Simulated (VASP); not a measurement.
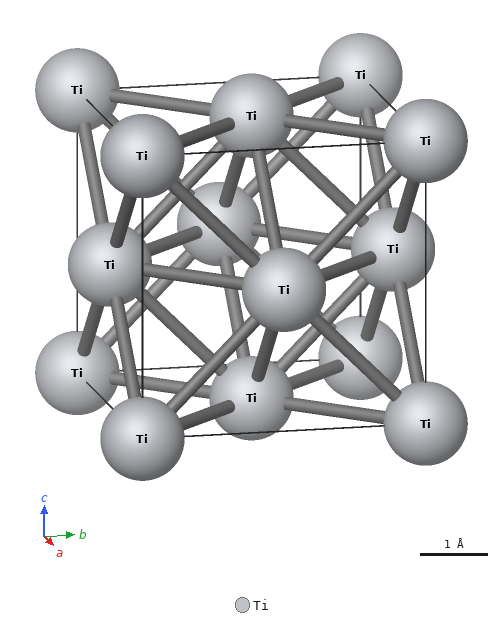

*The structure (ball-and-stick view of the cell 4 times as large as that of the calculation, set on its symmetry axes, seen slightly off an axis).*

Near neighbours in the crystal (not all of them lie inside the picture): Ti has 12 Ti at 3.10 Å.

**Ti: single-point calculation**

The run: single-point calculation of Ti (1 atom in the cell). Method and program: Kohn-Sham DFT of a periodic cell, PBEsol, VASP PAW PBE potentials, recommended, no spin polarisation (VASP 6.6.1).

The structure derives from an entry of the Crystallography Open Database. It belongs to a series of runs on one base structure; here: strain +0.080 along x and y, +0.080 along z, atoms carried along.

### OSZICAR
```
N       E                     dE             d eps       ncg     rms          rms(c)
DAV:   1     0.863009553294E+02    0.86301E+02   -0.65603E+03  6148   0.115E+03
DAV:   2    -0.486915050098E+01   -0.91170E+02   -0.88943E+02  6268   0.290E+02
DAV:   3    -0.934887113257E+01   -0.44797E+01   -0.44305E+01  8748   0.657E+01
DAV:   4    -0.944860372033E+01   -0.99733E-01   -0.99580E-01  7016   0.884E+00
DAV:   5    -0.945113782352E+01   -0.25341E-02   -0.25340E-02  7612   0.126E+00    0.760E+00
RMM:   6    -0.799056083218E+01    0.14606E+01   -0.26775E+00  7223   0.182E+01    0.150E+00
RMM:   7    -0.799331812718E+01   -0.27573E-02   -0.56631E-01  7829   0.495E+00    0.127E+00
RMM:   8    -0.800995045070E+01   -0.16632E-01   -0.14381E-01  7624   0.472E+00    0.767E-01
RMM:   9    -0.800081143966E+01    0.91390E-02   -0.88593E-02  8210   0.268E+00    0.303E-01
RMM:  10    -0.800086231419E+01   -0.50875E-04   -0.16139E-02  9028   0.112E+00    0.183E-01
RMM:  11    -0.800158615830E+01   -0.72384E-03   -0.69328E-03  9553   0.627E-01    0.103E-01
RMM:  12    -0.800171949380E+01   -0.13334E-03   -0.17388E-03  8722   0.342E-01    0.571E-02
RMM:  13    -0.800179454145E+01   -0.75048E-04   -0.78102E-04  9995   0.191E-01    0.268E-02
RMM:  14    -0.800182687540E+01   -0.32334E-04   -0.28294E-04  9811   0.129E-01    0.101E-02
RMM:  15    -0.800183964186E+01   -0.12766E-04   -0.11894E-04 10018   0.623E-02    0.601E-03
RMM:  16    -0.800184615742E+01   -0.65156E-05   -0.49615E-05  9002   0.427E-02    0.100E-02
RMM:  17    -0.800184838225E+01   -0.22248E-05   -0.20763E-05  9432   0.300E-02    0.132E-02
RMM:  18    -0.800184951905E+01   -0.11368E-05   -0.11467E-05  8558   0.207E-02    0.139E-02
RMM:  19    -0.800184993928E+01   -0.42023E-06   -0.48674E-06  7717   0.130E-02    0.120E-02
RMM:  20    -0.800185023239E+01   -0.29311E-06   -0.30585E-06  7445   0.896E-03    0.983E-03
RMM:  21    -0.800185031562E+01   -0.83220E-07   -0.17804E-06  7403   0.793E-03    0.693E-03
RMM:  22    -0.800185023731E+01    0.78310E-07   -0.11289E-06  7222   0.813E-03    0.280E-03
RMM:  23    -0.800185026391E+01   -0.26607E-07   -0.72695E-07  6479   0.549E-03
   1 F= -.80018503E+01 E0= -.79896182E+01  d E =-.244642E-01
```

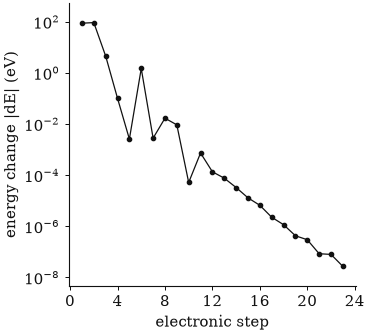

*Convergence of the self-consistent field: energy change |dE| against the electronic step.*

It takes 23 electronic steps. The density is held fixed in the first few steps, and dE rises again when its update begins.

### Parts of OUTCAR
```
PREC = Accurate
   ENCUT = 520
   EDIFF = 1E-7
   ISMEAR = 0
   LREAL = False
   LASPH = True
   NELM = 100
   ISIF = 2
   GGA = PS

 ion  position               nearest neighbor table
   1  0.000  0.000  0.000-

  LATTYP: Found a face centered cubic cell.
 ALAT       =     4.3848000000

  Lattice vectors:

 A1 = (   0.0000000000,   2.1924000000,   2.1924000000)
 A2 = (   2.1924000000,   0.0000000000,   2.1924000000)
 A3 = (   2.1924000000,   2.1924000000,   0.0000000000)

Analysis of symmetry for initial positions (statically):
=====================================================================
 Subroutine PRICEL returns:
 Original cell was already a primitive cell.

 Routine SETGRP: Setting up the symmetry group for a
 face centered cubic supercell.

 Subroutine GETGRP returns: Found 48 space group operations
 (whereof 48 operations were pure point group operations)
 out of a pool of 48 trial point group operations.

The static configuration has the point symmetry O_h .

Analysis of symmetry for dynamics (positions and initial velocities):
=====================================================================
 Subroutine PRICEL returns:
 Original cell was already a primitive cell.

 Routine SETGRP: Setting up the symmetry group for a
 face centered cubic supercell.

 Subroutine GETGRP returns: Found 48 space group operations
 (whereof 48 operations were pure point group operations)
 out of a pool of 48 trial point group operations.

The dynamic configuration has the point symmetry O_h .

 Subroutine INISYM returns: Found 48 space group operations
 (whereof 48 operations are pure point group operations),
 and found     1 'primitive' translations

----------------------------------------------------------------------------------------

                                     Primitive cell

  volume of cell :      21.0761

  direct lattice vectors                    reciprocal lattice vectors
     0.000000000  2.192400000  2.192400000    -0.228060573  0.228060573  0.228060573
     2.192400000  0.000000000  2.192400000     0.228060573 -0.228060573  0.228060573
     2.192400000  2.192400000  0.000000000     0.228060573  0.228060573 -0.228060573

  length of vectors
     3.100521814  3.100521814  3.100521814     0.395012499  0.395012499  0.395012499

  position of ions in fractional coordinates (direct lattice)
     0.000000000  0.000000000  0.000000000

  ion indices of the primitive-cell ions
   primitive index   ion index
                 1           1

----------------------------------------------------------------------------------------

 KPOINTS: regular mesh

Automatic generation of k-mesh.
 Grid dimensions read from file:
 generate k-points for:   20   20   20

 Generating k-lattice:

  Cartesian coordinates                     Fractional coordinates (reciprocal lattice)
    -0.011403029  0.011403029  0.011403029     0.050000000  0.000000000  0.000000000
     0.011403029 -0.011403029  0.011403029     0.000000000  0.050000000  0.000000000
     0.011403029  0.011403029 -0.011403029     0.000000000  0.000000000  0.050000000

  Length of vectors
     0.019750625  0.019750625  0.019750625

  Shift w.r.t. Gamma in fractional coordinates (k-lattice)
     0.000000000  0.000000000  0.000000000

 Subroutine IBZKPT returns following result:
 ===========================================

 Found    256 irreducible k-points:

 Following reciprocal coordinates:
            Coordinates               Weight
  0.000000  0.000000  0.000000      1.000000
  0.050000  0.000000  0.000000      8.000000
  0.100000  0.000000  0.000000      8.000000
  0.150000  0.000000  0.000000      8.000000
  0.200000  0.000000  0.000000      8.000000
  0.250000  0.000000  0.000000      8.000000
  0.300000  0.000000  0.000000      8.000000
  0.350000  0.000000  0.000000      8.000000
  0.400000  0.000000  0.000000      8.000000
  0.450000  0.000000  0.000000      8.000000
  0.500000  0.000000  0.000000      4.000000
  0.050000  0.050000  0.000000      6.000000
  0.100000  0.050000  0.000000     24.000000
  0.150000  0.050000  0.000000     24.000000
  0.200000  0.050000  0.000000     24.000000
  0.250000  0.050000  0.000000     24.000000
  0.300000  0.050000  0.000000     24.000000
  0.350000  0.050000  0.000000     24.000000
  0.400000  0.050000  0.000000     24.000000
  0.450000  0.050000  0.000000     24.000000
  0.500000  0.050000  0.000000     24.000000
 -0.450000  0.050000  0.000000     24.000000
 -0.400000  0.050000  0.000000     24.000000
 -0.350000  0.050000  0.000000     24.000000
 [... further k-points ...]
   k-points           NKPTS =    256   k-points in BZ     NKDIM =    256   number of bands    NBANDS=     12
   number of dos      NEDOS =    301   number of ions     NIONS =      1
   total plane-waves  NPLWV =  13824
   dimension x,y,z NGX =    24 NGY =   24 NGZ =   24
   dimension x,y,z NGXF=    48 NGYF=   48 NGZF=   48
   ions per type =               1
   NGX,Y,Z   is equivalent  to a cutoff of  12.87, 12.87, 12.87 a.u.
   NGXF,Y,Z  is equivalent  to a cutoff of  25.74, 25.74, 25.74 a.u.
 SYSTEM =  unknown system
   PREC   = accura    normal or accurate (medium, high low for compatibility)
   ISTART =      0    job   : 0-new  1-cont  2-samecut
   ICHARG =      2    charge: 1-file 2-atom 10-const
   ISPIN  =      1    spin polarized calculation?
   LNONCOLLINEAR =      F non collinear calculations
   LSORBIT =      F    spin-orbit coupling
   LASPH  =      T    aspherical Exc in radial PAW
   ENCUT  =  520.0 eV  38.22 Ry    6.18 a.u.   5.76  5.76  5.76*2*pi/ulx,y,z
   NELM   =    100;   NELMIN=  2; NELMDL= -5     # of ELM steps
   EDIFF  = 0.1E-06   stopping-criterion for ELM
   LREAL  =      F    real-space projection
   EDIFFG = 0.1E-05   stopping-criterion for IOM
   NSW    =      0    number of steps for IOM
   IBRION =     -1    ionic relax: 0-MD 1-quasi-New 2-CG
   NFREE  =      0    steps in history (QN), initial steepest desc. (CG)
   ISIF   =      2    stress and relaxation
   ISYM   =      2    0-nonsym 1-usesym 2-fastsym
   POTIM  = 0.5000    time-step for ionic-motion
   TEBEG  =    0.0;   TEEND  =   0.0 temperature during run
   PSTRESS=    0.0 pullay stress
   NELECT =      12.0000    total number of electrons
   NUPDOWN=      -1.0000    fix difference up-down
   EMIN   =  10.00;   EMAX   =-10.00  energy-range for DOS
   EFERMI =   0.00;   METHOD = LEGACY
   ISMEAR =     0;   SIGMA  =   0.15  broadening in eV -4-tet -1-fermi 0-gaus
   EFERMI_NEDOS =   21; number of points for ismear=-14 and -15
   IALGO  =     68    algorithm
   IMIX   =      4    mixing-type and parameters
     AMIX     =   0.40;   BMIX     =  1.00
     AMIX_MAG =   1.60;   BMIX_MAG =  1.00
  volume/ion in A,a.u.               =      21.08       142.23
  Fermi-wavevector in a.u.,A,eV,Ry     =   1.356872  2.564116 25.049698  1.841101
  Thomas-Fermi vector in A             =   2.483838
   LORBIT       =      0    0 simple, 1 ext, 2 COOP (PROOUT), +10 PAW based schemes
   GGA     = PS    functional components
   LHFCALC =     F    Hartree Fock is set to
   AEXX    =    0.0000 exact exchange contribution
   IVDW    =     0    specifies the selected vdW correction
   LEPSILON=     F    determine dielectric tensor
   LRPA    =     F    only Hartree local field effects (RPA)
 non-spin polarized calculation
 RMM-DIIS sequential band-by-band and
 Gauss-broadening in eV      SIGMA  =   0.15
  energy-cutoff  :      520.00
  volume of cell :       21.08
 maximum number of plane-waves:       588
   NGX = 11   NGY = 11   NGZ = 11

 number of electron      11.9999995 magnetization

 Free energy of the ion-electron system (eV)
  ---------------------------------------------------
  ext. energy  EPLUGINS =         0.00000000
  ---------------------------------------------------
  free energy    TOTEN  =        -8.00185026 eV

  energy without entropy =       -7.97738611  energy(sigma->0) =       -7.98961819

 E-fermi :   6.2053     XC(G=0): -10.7431     alpha+bet :-13.3285

 val. band max:        6.2044516897   @ k =   0.5000   0.1000   0.0500
 cond. band min:       6.2062889740   @ k =  -0.4000   0.3000   0.1500
 fundamental gap:      0.0018372843
 Fermi energy:         6.2052946010

 k-point     1 :       0.0000    0.0000    0.0000
  band No.  band energies     occupation
      1     -50.6320      2.00000
      2     -26.7490      2.00000
      3     -26.7490      2.00000
      4     -26.7490      2.00000
      5       0.6136      2.00000
      6       6.9405      0.00000
      7       6.9405      0.00000
      8       6.9405      0.00000
      9       8.1742      0.00000
     10       8.1742      0.00000
     11      20.4156      0.00000
     12      23.9187      0.00000

 k-point     2 :       0.0500    0.0000    0.0000
  band No.  band energies     occupation
      1     -50.6307      2.00000
      2     -26.7579      2.00000
      3     -26.7502      2.00000
      4     -26.7502      2.00000
      5       0.6818      2.00000
      6       6.9028      0.00000
      7       6.9636      0.00000
      8       6.9636      0.00000
      9       8.1604      0.00000
     10       8.1604      0.00000
     11      20.4373      0.00000
     12      23.2566      0.00000

 k-point     3 :       0.1000    0.0000    0.0000
  band No.  band energies     occupation
      1     -50.6268      2.00000
      2     -26.7834      2.00000
      3     -26.7536      2.00000
      4     -26.7536      2.00000
      5       0.8837      2.00000
      6       6.7967      0.00000
      7       7.0255      0.00000
      8       7.0255      0.00000
      9       8.1277      0.00000
     10       8.1277      0.00000
     11      20.3917      0.00000
     12      22.0887      0.00000

 k-point     4 :       0.1500    0.0000    0.0000
  band No.  band energies     occupation
      1     -50.6208      2.00000
      2     -26.8229      2.00000
      3     -26.7589      2.00000
      4     -26.7589      2.00000
      5       1.2106      2.00000
      6       6.6422      0.00004
      7       7.1021      0.00000
      8       7.1021      0.00000
      9       8.1034      0.00000
     10       8.1034      0.00000
     11      19.7727      0.00000
     12      21.3687      0.00000

 k-point     5 :       0.2000    0.0000    0.0000
  band No.  band energies     occupation
      1     -50.6132      2.00000
      2     -26.8724      2.00000
      3     -26.7655      2.00000
      4     -26.7655      2.00000
      5       1.6465      2.00000
      6       6.4674      0.01348
      7       7.1518      0.00000
      8       7.1518      0.00000
      9       8.1315      0.00000
     10       8.1315      0.00000
     11      18.5260      0.00000
     12      21.1629      0.00000

 [... the levels of 18 k-points are left out ...]

 k-point    24 :      -0.3500    0.0500    0.0000
  band No.  band energies     occupation
      1     -50.5856      2.00000
      2     -27.0419      2.00000
      3     -26.7982      2.00000
      4     -26.7867      2.00000
      5       3.4673      2.00000
      6       6.1532      1.37689
      7       6.9364      0.00000
      8       7.0026      0.00000
      9       8.5882      0.00000
     10       8.8711      0.00000
     11      14.2493      0.00000
     12      20.0432      0.00000

 [... further k-points ...]

------------------------ aborting loop because EDIFF is reached ----------------------------------------

  FORCE on cell =-STRESS in cart. coord.  units (eV):
  Direction    XX          YY          ZZ          XY          YZ          ZX
  --------------------------------------------------------------------------------------
  -------------------------------------------------------------------------------------
  Total       -2.3256876     -2.3256876     -2.3256876     -0.0000000     -0.0000000     -0.0000000
  in kB     -176.7960613   -176.7960613   -176.7960613     -0.0000000     -0.0000000     -0.0000000
  external PRESSURE =    -176.7960613 kB  Pullay stress =       0.0000000 kB

 VOLUME and BASIS-vectors are now :
 -----------------------------------------------------------------------------
  energy-cutoff  :      520.00
  volume of cell :       21.08
      direct lattice vectors                 reciprocal lattice vectors
     0.000000000  2.192400000  2.192400000    -0.228060573  0.228060573  0.228060573
     2.192400000  0.000000000  2.192400000     0.228060573 -0.228060573  0.228060573
     2.192400000  2.192400000  0.000000000     0.228060573  0.228060573 -0.228060573

 POSITION                                       TOTAL-FORCE (eV/Angst)
 -----------------------------------------------------------------------------------
      0.00000      0.00000      0.00000        -0.000000     -0.000000     -0.000000
 -----------------------------------------------------------------------------------
    total drift:                                0.000000     -0.000000     -0.000000

  FREE ENERGIE OF THE ION-ELECTRON SYSTEM (eV)
  ---------------------------------------------------
  free  energy   TOTEN  =        -8.0018502639 eV

  energy  without entropy=       -7.9773861103  energy(sigma->0) =       -7.98961819
```

### CONTCAR
```
Ti
   1.00000000000000
     0.0000000000000000    2.1924000000000001    2.1924000000000001
     2.1924000000000001    0.0000000000000000    2.1924000000000001
     2.1924000000000001    2.1924000000000001    0.0000000000000000
  Ti
     1
Direct
     0.0000000000000000    0.0000000000000000    0.0000000000000000

  0.00000000E+00  0.00000000E+00  0.00000000E+00
```

This output came from the following input.

### INCAR
```
PREC = Accurate
ENCUT = 520
EDIFF = 1E-7
ISMEAR = 0
SIGMA = 0.15
LREAL = False
LASPH = True
NELM = 100
ALGO = Fast
ISIF = 2
LWAVE = False
LCHARG = False
GGA = PS
NBANDS = 12
```

### KPOINTS
```
regular mesh
0
Gamma
  20 20 20
```

### POSCAR
```
Ti
1.0
    0.0000000000      2.1924000000      2.1924000000
    2.1924000000      0.0000000000      2.1924000000
    2.1924000000      2.1924000000      0.0000000000
Ti
1
Direct
    0.0000000000      0.0000000000      0.0000000000
```

Launched with:
```bash
cat potpaw_PBE.64/Ti_sv/POTCAR > POTCAR
mpirun -np 1 vasp_std > vasp.out
```

### Key numbers

| quantity | value |
| --- | --- |
| outcome | converged |
| space group (tolerance 0.01 Å) | Fm-3m (225) |
| electrons treated | 12 |
| free energy | −8.0019 eV |
| Fermi energy | 6.205 eV |
| gap on the k-point mesh | none (metallic) |
| pressure | −17.68 GPa |
| largest force (length of the vector) | under 0.001 eV/Å |
| hardware | 1 thread of Intel Xeon (Granite Rapids), 96 GiB of memory available, shared host |
| wall time | 33 s |
| peak memory | 0.18 GiB |

### Notes

The cell is under a tension of 17.7 GPa at this level, so it is not at its volume of zero pressure.
